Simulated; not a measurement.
# CuCl2 (I4/mmm): a series of runs, part 2 of 2

**3. Relaxation of cell and atoms, r2SCAN+U**

Contents of input.yaml:

```yaml
crystal:
  lattice:
    - [-2.254859, 2.254859, 6.859903]
    - [2.254859, -2.254859, 6.859903]
    - [2.254859, 2.254859, -6.859903]
  atoms:
    - { symbol: Cu, position: [0.0, 0.0, 0.0] }
    - { symbol: Cl, position: [0.0, 0.5, 0.5] }
    - { symbol: Cl, position: [0.5, 0.0, 0.5] }
hamiltonian:
  xc: r2scan
  pseudopotentials: { kind: paw }
  hubbard: { sites: [{ species: Cu, l: d, u_eff: 5.0 }] }
kpoints:
  mp_grid: { grid: [8, 8, 8] }
scf:
  occupations: { method: fermi_dirac, width: 0.05 }
output:
  forces: true
  stress: true
  eigenvalues: true
  write_density: true
  write_potential: true
  elf: true
  volumetric_format: npy
relax:
  f_tol: 0.01
  max_steps: 40
  cell: { stress_tol: 0.05 }
```

Potentials or basis: built-in PAW.

On the command line:

```console
> dft run input.yaml --threads 2 --pin off --max-ram 5632MiB --backend cpu --events-out ev --progress --plain --runs-dir out
```

Log:

```text
Warning: RAYON_NUM_THREADS=2 ignored (pool sized by the plan → 2); use --threads N
Cu: projections on atomic orbitals take those of the free atom [Ne] 3s2 3p6 3d10 4s1, of charge +0.00 (hamiltonian.pseudopotentials.projection_atoms); the dataset's partial waves leave at most 2.0e-6 of an orbital's norm unspanned inside its sphere
Cl: projections on atomic orbitals take those of the free atom [Ne] 3s2 3p5, of charge +0.00 (hamiltonian.pseudopotentials.projection_atoms); the dataset's partial waves leave at most 2.1e-7 of an orbital's norm unspanned inside its sphere
[... 10 set-up lines as earlier in the session ...]
Crystal: 3 atoms, lattice volume = 139.514 Å³
Basis set: ecut = 500 eV, 3509 PW (Γ), exchange–correlation on 240×240×240 points (64 copies of the dense FFT grid, shifted against one another)
Bands: 21, of which v1, the nominal top of the filled ones, is band 17 counted from 1 (16 counted from 0)
[... 2 set-up lines as earlier in the session ...]
k-points: 59 of 512
[... 59 lines left out ...]
  E_vtau       = 22.827291  (kinetic-family band-sum trace: ∫τ·v_τ [+ j·A + Jᵃ·Aᵃ] dr)
  E_ewald      = -1311.985403
  E_core_change = -0.573922  (= ΣΔE_core)
  E_smearing   = -0.010143  (= −TS)
  E_closure    = 0.000000  (closes the sum)
  Σ components = -8798.765343   (vs F -8798.765343, Δ=0.00e0)
--- Forces (eV/Å), atoms counted from 1 ---
  atom   1  Cu     0.00000000     0.00000000     0.00000000
  atom   2  Cl     0.00000000     0.00000000     0.00000000
  atom   3  Cl     0.00000000     0.00000000     0.00000000
  max |Σ_I F_I| component: 9.47e-30 eV/Å
--- Stress (GPa, compression-positive) ---
        0.007618       0.000000       0.000000
        0.000000       0.007618      -0.000000
        0.000000      -0.000000      -0.010555
  P = ⅓ Tr σ = 0.0016 GPa (0.016 kbar)
--- Band table (eV; the first three rows and the last of 59) ---
  k-point 0: bands = ["-116.6576", "-72.6458", "-72.6458", "-72.2557", "-17.5080", "-16.4094", "-6.0444", "-6.0444", "-5.9268", "-5.5233", "-5.5233", "-5.2164", "-4.6230", "-4.5589", "-3.2819", "-2.9400", "-2.9400", "1.8093", "4.2799", "6.5134", "7.4384"]
  k-point 1: bands = ["-116.6576", "-72.6458", "-72.6458", "-72.2557", "-17.4089", "-16.4617", "-6.5137", "-6.3154", "-5.9899", "-5.6513", "-5.5982", "-5.0593", "-4.3635", "-4.0971", "-3.3008", "-3.2497", "-2.6694", "2.4415", "4.5572", "6.0645", "7.8750"]
  k-point 2: bands = ["-116.6576", "-72.6459", "-72.6459", "-72.2557", "-17.1528", "-16.5820", "-7.3001", "-6.7374", "-6.3984", "-5.8335", "-5.7673", "-4.8808", "-3.8349", "-3.7572", "-3.1808", "-3.1674", "-1.9405", "3.8146", "5.0589", "5.4112", "7.5758"]
  k-point 58: bands = ["-116.6576", "-72.6458", "-72.6458", "-72.2557", "-17.5077", "-16.4095", "-6.0446", "-6.0446", "-5.9268", "-5.5232", "-5.5232", "-5.2143", "-4.6379", "-4.5588", "-3.2795", "-2.9400", "-2.9400", "1.8920", "4.6020", "5.7960", "8.1979"]
Occupation matrices written to <dir>
--- Relaxed structure (1 steps of the walk, 1 accepted, 1 SCFs on fresh bases) ---
  F+E_penalty+E_count = -8798.76534308 eV   max|allowed force component| = 1.643e-32 eV/Å   (the final SCF, on the basis selected at the relaxed cell)
  cell:  # Å, volume = 139.5137 Å³
    - [-2.254859, 2.254859, 6.859903]
    - [2.254859, -2.254859, 6.859903]
    - [2.254859, 2.254859, -6.859903]
  atoms:
    - { symbol: Cu, position: [0.0, 0.0, 0.0] }
    - { symbol: Cl, position: [0.0, 0.5, 0.5] }
    - { symbol: Cl, position: [0.5, 0.0, 0.5] }
```

It took 46 s on 2 threads of Arm Neoverse V1, shared host; peak memory 1.6 GiB.

What came out:

```
Free energy               : -8798.7653 eV
Energy gained by relaxing : 0.0 meV/atom
Ionic steps               : 2
Pressure after relaxing   : 0.0 GPa
Band gap on the k mesh    : none (metal or under the smearing width)
```

Final structure:
```xyz
3
Lattice="-2.2549 2.2549 6.8599 2.2549 -2.2549 6.8599 2.2549 2.2549 -6.8599" Properties=species:S:1:pos:R:3 pbc="T T T"
Cu    0.0000    0.0000    0.0000
Cl    2.2549    0.0000    0.0000
Cl    0.0000    2.2549    0.0000
```

Eigenvalues of the final occupation matrices:
| site | spin | trace | eigenvalues |
| --- | --- | --- | --- |
| site 1 | 1 | 4.83 | 0.85 0.99 1.00 1.00 1.00 |

The maps below are laid out on the conventional cell.

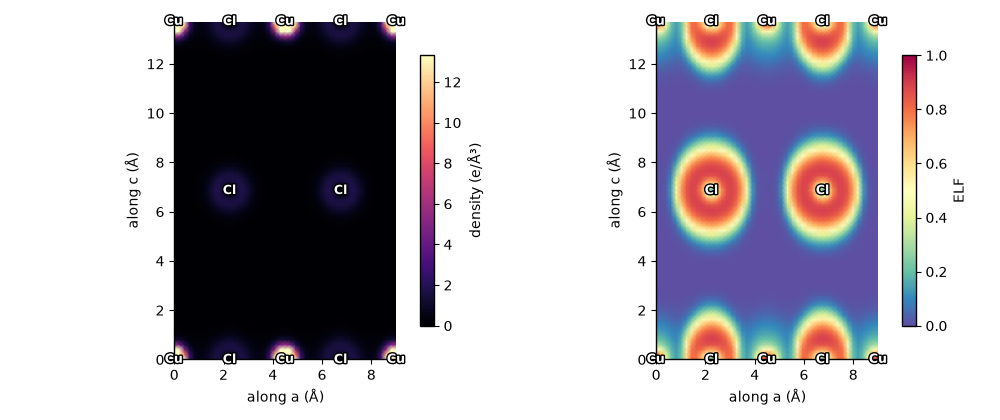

Density (left) and ELF (right) in the ac plane at y = 0.000 (fractional), which holds Cu and Cl. Only atoms in the plane are labelled; the density scale stops at 13.32 e/Å³. Both are smooth PAW fields of the valence electrons: close to the nuclei they are not physical.

The highest ELF values outside the cores: 0.90 beside Cl, off the lines to its neighbours, 0.8 Å from Cl.

Caveat: the plane-wave basis is chosen anew once the cell has moved, so the energies of steps on either side of that aren't comparable; an odd number of electrons without spin polarisation forces a metal; a magnetic or distorted state may lie lower; the run has no spin polarisation, though such a crystal can be magnetic; U without spin polarisation on a metal has little footing; the PAW data sets come from PBE, with cores solved anew for the run's functional, which leaves a small shift of forces and pressure.

**4. Relaxation of cell and atoms, r2SCAN+U**

input.yaml, as its differences from that of step 3:

```diff
@@ -12,3 +12,3 @@
   pseudopotentials: { kind: paw }
-  hubbard: { sites: [{ species: Cu, l: d, u_eff: 5.0 }] }
+  hubbard: { sites: [{ species: Cu, l: d, u_eff: 6.0 }] }
 kpoints:
@@ -21,6 +21,2 @@
   eigenvalues: true
-  write_density: true
-  write_potential: true
-  elf: true
-  volumetric_format: npy
 relax:
```

Potentials or basis: built-in PAW.

On the command line:

```console
> dft run input.yaml --threads 2 --pin off --max-ram 5632MiB --backend cpu --events-out ev --progress --plain --runs-dir out
```

Log:

```text
Warning: RAYON_NUM_THREADS=2 ignored (pool sized by the plan → 2); use --threads N
basis.fft_grid_basis auto: the FFT boxes are laid along the combinations [[1, 0, 1], [0, 1, 1], [0, 0, 1]] of the cell's own vectors, 4.510, 4.510 and 7.565 Å long. The dense box has 36×36×60 points. Along the cell's own vectors, as sized, it would have 60×60×60, 2.78 times as many. Of the 16 symmetry operations that the crystal satisfies within crystal.symmetry.tolerance (time reversal apart; of a slab, those that keep its plane) the dense box along the cell's own vectors carries 16, and the one as laid loses 12 of those. basis.fft_grid_basis: typed keeps the cell's own vectors: state it where this run's energies or levels are differenced outside the engine with another run's, or held beside a run that keeps those vectors.
Cu: projections on atomic orbitals take those of the free atom [Ne] 3s2 3p6 3d10 4s1, of charge +0.00 (hamiltonian.pseudopotentials.projection_atoms); the dataset's partial waves leave at most 2.0e-6 of an orbital's norm unspanned inside its sphere
Cl: projections on atomic orbitals take those of the free atom [Ne] 3s2 3p5, of charge +0.00 (hamiltonian.pseudopotentials.projection_atoms); the dataset's partial waves leave at most 2.1e-7 of an orbital's norm unspanned inside its sphere
[... 6 set-up lines as earlier in the session ...]
[... 95 lines left out ...]
  Σ components = -8798.623914   (vs F -8798.623914, Δ=0.00e0)
--- Forces (eV/Å), atoms counted from 1 ---
  atom   1  Cu     0.00000000     0.00000000    -0.00000000
  atom   2  Cl    -0.00000000    -0.00000000    -0.00000000
  atom   3  Cl    -0.00000000     0.00000000    -0.00000000
  max |Σ_I F_I| component: 2.31e-29 eV/Å
--- Stress (GPa, compression-positive) ---
       -0.002638      -0.000000       0.000000
       -0.000000      -0.002638       0.000000
        0.000000       0.000000      -0.010573
  P = ⅓ Tr σ = -0.0053 GPa (-0.053 kbar)
--- Band table (eV; the first three rows and the last of 59) ---
  k-point 0: bands = ["-116.4948", "-72.4765", "-72.4765", "-72.1175", "-17.5262", "-16.4531", "-6.2713", "-6.0424", "-6.0424", "-5.8894", "-5.8894", "-5.5737", "-4.8054", "-4.6313", "-3.3034", "-2.9677", "-2.9677", "1.8225", "4.2787", "6.5126", "7.4131"]
  k-point 1: bands = ["-116.4948", "-72.4766", "-72.4766", "-72.1175", "-17.4269", "-16.5015", "-6.6112", "-6.3936", "-6.2790", "-5.9868", "-5.9523", "-5.3535", "-4.4028", "-4.2501", "-3.3405", "-3.2822", "-2.7159", "2.4497", "4.5563", "6.0665", "7.8490"]
  k-point 2: bands = ["-116.4947", "-72.4766", "-72.4766", "-72.1175", "-17.1706", "-16.6125", "-7.3662", "-6.8785", "-6.6746", "-6.1452", "-6.0970", "-5.1651", "-3.8996", "-3.8392", "-3.2352", "-3.2343", "-2.0248", "3.8135", "5.0662", "5.4108", "7.5634"]
  k-point 58: bands = ["-116.4948", "-72.4765", "-72.4765", "-72.1175", "-17.5259", "-16.4531", "-6.2713", "-6.0426", "-6.0426", "-5.8893", "-5.8893", "-5.5715", "-4.8053", "-4.6463", "-3.3010", "-2.9677", "-2.9677", "1.9079", "4.5938", "5.7891", "8.1852"]
Occupation matrices written to <dir>
--- Relaxed structure (3 steps of the walk, 3 accepted, 1 SCFs on fresh bases) ---
  F+E_penalty+E_count = -8798.62391399 eV   max|allowed force component| = 1.755e-29 eV/Å   (the final SCF, on the basis selected at the relaxed cell)
  cell:  # Å, volume = 139.6761 Å³
    - [-2.257432951537898, 2.257432951537898, 6.852238452132695]
    - [2.257432951537898, -2.257432951537898, 6.852238452132695]
    - [2.257432951537898, 2.257432951537898, -6.852238452132695]
  atoms:
    - { symbol: Cu, position: [-2.0852644905995678e-38, -8.132531512125438e-37, -8.34105796112156e-37] }
    - { symbol: Cl, position: [-1.4331701577510234e-36, 0.5, 0.5] }
    - { symbol: Cl, position: [0.5, 4.464296815303641e-37, 0.5] }
```

occupation_matrices:

```text
# The occupation matrices of the corrected shells as a run of the program 0.0.0 ended. An entry of
# hamiltonian.hubbard.sites starts from them by `starting_ns: <path of this file>`, where that key's refused
# combinations let it.
# Free energy -8798.623914 eV.
# projection_atom_Cu: [Ne] 3s2 3p6 3d10 4s1
# projection_atom_Cl: [Ne] 3s2 3p5
format: dft-occupation-matrices/1
state: converged
spin: unpolarized
projectors: all-electron-ortho-atomic
projection_frame: null
lattice: # Å
  - [-2.257432951537898, 2.257432951537898, 6.852238452132695]
  - [2.257432951537898, -2.257432951537898, 6.852238452132695]
  - [2.257432951537898, 2.257432951537898, -6.852238452132695]
atoms: # fractions of the lattice vectors
  - {symbol: Cu, position: [-2.0852644905995678e-38, -8.132531512125438e-37, -8.34105796112156e-37]}
  - {symbol: Cl, position: [-1.4331701577510234e-36, 0.5, 0.5]}
  - {symbol: Cl, position: [0.5, 4.464296815303641e-37, 0.5]}
sites: # a site counts the atoms from 0
  - {site: 0, l: d, shell: 3, starting_ns: [{spin: up, occupation_matrix: site0_d}]} # 9.687 electrons, filled orbitals 5
occupation_matrices: # on the real harmonics m = 0, +1, -1, ... of the Cartesian axes; of spinors up first
  site0_d:
    matrix:
      - [0.9903827534669307, 0.0, 0.0, -3.7513395167998453e-17, 0.0]
      - [0.0, 0.9975597828320878, 0.0, 0.0, 1.3234889800848443e-23]
      - [0.0, 0.0, 0.9975597828320878, 0.0, 0.0]
      - [-3.7513395167998453e-17, -2.117582368135751e-22, 0.0, 0.8609852113693302, 0.0]
      - [0.0, 1.3234889800848443e-23, 0.0, 0.0, 0.9968718613671347]
```

Wall time 55 s (2 threads of Arm Neoverse V1, shared host); peak memory 0.95 GiB.

What came out:

* Free energy: -8798.6239 eV
* Relaxed volume: 46.56 Å³/atom
* Relaxed cell: a = 7.559 Å, b = 7.559 Å, c = 7.559 Å, α = 145.25°, β = 145.25°, γ = 49.96°
* Space group after relaxing (to 0.05 Å): I4/mmm (No. 139)
* Energy gained by relaxing: 0.0 meV/atom
* Ionic steps: 4
* Pressure after relaxing: 0.0 GPa
* Band gap on the k mesh: none (metal or under the smearing width)

Step by step:
| step | energy change (eV) | largest force (eV/Å) | volume (Å³) |
| --- | --- | --- | --- |
| 1 | 0.0000 | 0.0000 | 139.51 |
| 2 | -0.0001 | 0.0000 | 139.61 |
| 3 | -0.0001 | 0.0000 | 139.68 |
| 4 | -0.0001 | 0.0000 | 139.68 |

Final structure:
```
Cu Cl
1.0
    -2.25743    2.25743    6.85224
     2.25743   -2.25743    6.85224
     2.25743    2.25743   -6.85224
Cu Cl
1 2
Direct
  0.00000 0.00000 0.00000
  0.00000 0.50000 0.50000
  0.50000 0.00000 0.50000
```

Levels at points of the mesh, in eV from the Fermi level:
```csv
k point,band 14,band 15,band 16,band 17,band 18,band 19,band 20,band 21
"(0.00, 0.00, 0.00)",-2.25,-0.92,-0.59,-0.59,4.20,6.66,8.89,9.79
"(0.00, 0.00, -0.50)",-0.80,-0.79,0.30,1.92,6.20,9.18,9.27,9.37
"(0.00, -0.50, 0.00)",-1.57,-0.88,-0.83,-0.79,7.34,7.43,8.96,9.03
"(-0.50, -0.50, -0.50)",-2.27,-0.92,-0.59,-0.59,4.29,6.97,8.17,10.56
```

Eigenvalues of the final occupation matrices:
| site | spin | trace | eigenvalues |
| --- | --- | --- | --- |
| site 1 | 1 | 4.84 | 0.86 0.99 1.00 1.00 1.00 |

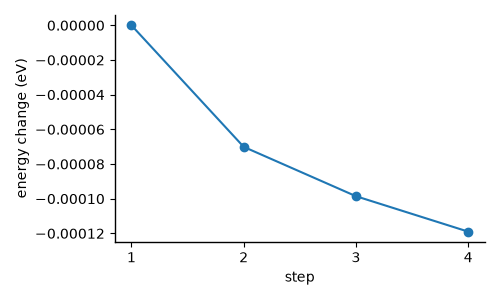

Energy along the run.

Caveat: the plane-wave basis is chosen anew once the cell has moved, so the energies of steps on either side of that aren't comparable; an odd number of electrons without spin polarisation forces a metal; a magnetic or distorted state may lie lower; the run has no spin polarisation, though such a crystal can be magnetic; U without spin polarisation on a metal has little footing; the PAW data sets come from PBE, with cores solved anew for the run's functional, which leaves a small shift of forces and pressure.

**5. Relaxation of cell and atoms, r2SCAN+U**

input.yaml, as its differences from that of step 4:

```diff
@@ -12,3 +12,3 @@
   pseudopotentials: { kind: paw }
-  hubbard: { sites: [{ species: Cu, l: d, u_eff: 6.0 }] }
+  hubbard: { sites: [{ species: Cu, l: d, u_eff: 8.0 }] }
 kpoints:
```

Potentials or basis: built-in PAW.

On the command line:

```console
> dft run input.yaml --threads 2 --pin off --max-ram 5632MiB --backend cpu --events-out ev --progress --plain --runs-dir out
```

Log:

```text
Warning: RAYON_NUM_THREADS=2 ignored (pool sized by the plan → 2); use --threads N
basis.fft_grid_basis auto: the FFT boxes are laid along the combinations [[1, 0, 1], [0, 1, 1], [0, 0, 1]] of the cell's own vectors, 4.510, 4.510 and 7.565 Å long. The dense box has 36×36×60 points. Along the cell's own vectors, as sized, it would have 60×60×60, 2.78 times as many. Of the 16 symmetry operations that the crystal satisfies within crystal.symmetry.tolerance (time reversal apart; of a slab, those that keep its plane) the dense box along the cell's own vectors carries 16, and the one as laid loses 12 of those. basis.fft_grid_basis: typed keeps the cell's own vectors: state it where this run's energies or levels are differenced outside the engine with another run's, or held beside a run that keeps those vectors.
Cu: projections on atomic orbitals take those of the free atom [Ne] 3s2 3p6 3d10 4s1, of charge +0.00 (hamiltonian.pseudopotentials.projection_atoms); the dataset's partial waves leave at most 2.0e-6 of an orbital's norm unspanned inside its sphere
Cl: projections on atomic orbitals take those of the free atom [Ne] 3s2 3p5, of charge +0.00 (hamiltonian.pseudopotentials.projection_atoms); the dataset's partial waves leave at most 2.1e-7 of an orbital's norm unspanned inside its sphere
[... 4 set-up lines as earlier in the session ...]
[... 115 lines left out ...]
  k-point 58: bands = ["-116.1899", "-72.1591", "-72.1591", "-71.8613", "-17.5739", "-16.5574", "-6.9816", "-6.6423", "-6.6423", "-6.3072", "-6.0504", "-6.0504", "-5.3696", "-4.6739", "-3.3552", "-3.0337", "-3.0337", "1.9222", "4.5644", "5.7559", "8.1433"]
Occupation matrices written to <dir>
--- Relaxed structure (3 steps of the walk, 3 accepted, 1 SCFs on fresh bases) ---
  F+E_penalty+E_count = -8798.36633678 eV   max|allowed force component| = 1.923e-29 eV/Å   (the final SCF, on the basis selected at the relaxed cell)
  cell:  # Å, volume = 140.3622 Å³
    - [-2.2629297955248333, 2.2629297955248333, 6.852485334930166]
    - [2.2629297955248333, -2.2629297955248333, 6.852485334930166]
    - [2.2629297955248333, 2.2629297955248333, -6.852485334930166]
  atoms:
    - { symbol: Cu, position: [-6.983463892300973e-38, -5.0947790229045855e-37, -5.793125412060208e-37] }
    - { symbol: Cl, position: [5.022423121620734e-36, 0.5, 0.5] }
    - { symbol: Cl, position: [0.5, 6.127580860621208e-36, 0.5] }
```

Wall time 57 s (2 threads of Arm Neoverse V1, shared host); peak memory 0.95 GiB.

Results:

```yaml
Free_energy: -8798.3663 eV
Relaxed_volume: 46.79 Å³/atom
Relaxed_cell: a = 7.563 Å, b = 7.563 Å, c = 7.563 Å, α = 145.18°, β = 145.18°, γ = 50.07°
Space_group_after_relaxing_to_0.05_Å: I4/mmm (No. 139)
Energy_gained_by_relaxing: 0.4 meV/atom
Ionic_steps: 4
Pressure_after_relaxing: 0.0 GPa
Band_gap_on_the_k_mesh: none (metal or under the smearing width)
```

The path:
```csv
step,energy change (eV),largest force (eV/Å),volume (Å³)
1,0.0000,0.0000,139.51
2,-0.0008,0.0000,139.94
3,-0.0010,0.0000,140.36
4,-0.0011,0.0000,140.36
```

Final structure:
```xyz
3
Lattice="-2.2629 2.2629 6.8525 2.2629 -2.2629 6.8525 2.2629 2.2629 -6.8525" Properties=species:S:1:pos:R:3 pbc="T T T"
Cu    0.0000    0.0000    0.0000
Cl    2.2629    0.0000    0.0000
Cl    0.0000    2.2629    0.0000
```

Levels at points of the mesh, in eV from the Fermi level:
| k point | band 14 | band 15 | band 16 | band 17 | band 18 | band 19 | band 20 | band 21 |
| --- | --- | --- | --- | --- | --- | --- | --- | --- |
| (0.00, 0.00, 0.00) | -2.19 | -0.88 | -0.56 | -0.56 | 4.31 | 6.74 | 8.96 | 9.82 |
| (0.00, 0.00, -0.50) | -0.84 | -0.84 | 0.31 | 1.79 | 6.31 | 9.24 | 9.33 | 9.42 |
| (0.00, -0.50, 0.00) | -1.53 | -1.09 | -0.88 | -0.82 | 7.42 | 7.48 | 9.03 | 9.09 |
| (-0.50, -0.50, -0.50) | -2.20 | -0.88 | -0.56 | -0.56 | 4.40 | 7.04 | 8.23 | 10.62 |

Eigenvalues of the final occupation matrices:
```
  site  spin  trace               eigenvalues
site 1     1   4.87  0.88 0.99 1.00 1.00 1.00
```

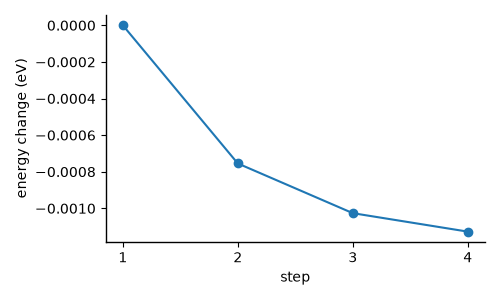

Energy along the run.

Caveat: the plane-wave basis is chosen anew once the cell has moved, so the energies of steps on either side of that aren't comparable; an odd number of electrons without spin polarisation forces a metal; a magnetic or distorted state may lie lower; the run has no spin polarisation, though such a crystal can be magnetic; U without spin polarisation on a metal has little footing; the PAW data sets come from PBE, with cores solved anew for the run's functional, which leaves a small shift of forces and pressure.

**6. The runs side by side**

| U | gap on the mesh (eV) | pressure (GPa) | relaxed volume (Å³/atom) |
| --- | --- | --- | --- |
| Cu d U = 4 eV | none | 0.0 | 46.45 |
| Cu d U = 5 eV | none | 0.0 | 46.50 |
| Cu d U = 6 eV | none | 0.0 | 46.56 |
| Cu d U = 8 eV | none | 0.0 | 46.79 |

Alike in all rows: task relaxation of cell and atoms; level r2SCAN+U; potentials or basis built-in PAW; no spin polarisation; cell relaxed; k mesh 8 × 8 × 8; cutoff (eV) 500; smearing fermi-dirac 0.05 eV.

Caveats: the plane-wave basis is chosen anew once the cell has moved, so the energies of steps on either side of that aren't comparable; an odd number of electrons without spin polarisation forces a metal; a magnetic or distorted state may lie lower; the run has no spin polarisation, though such a crystal can be magnetic; U without spin polarisation on a metal has little footing; the PAW data sets come from PBE, with cores solved anew for the run's functional, which leaves a small shift of forces and pressure.

Total energies depend on the potentials used, so only differences within one code and one set of settings carry meaning.
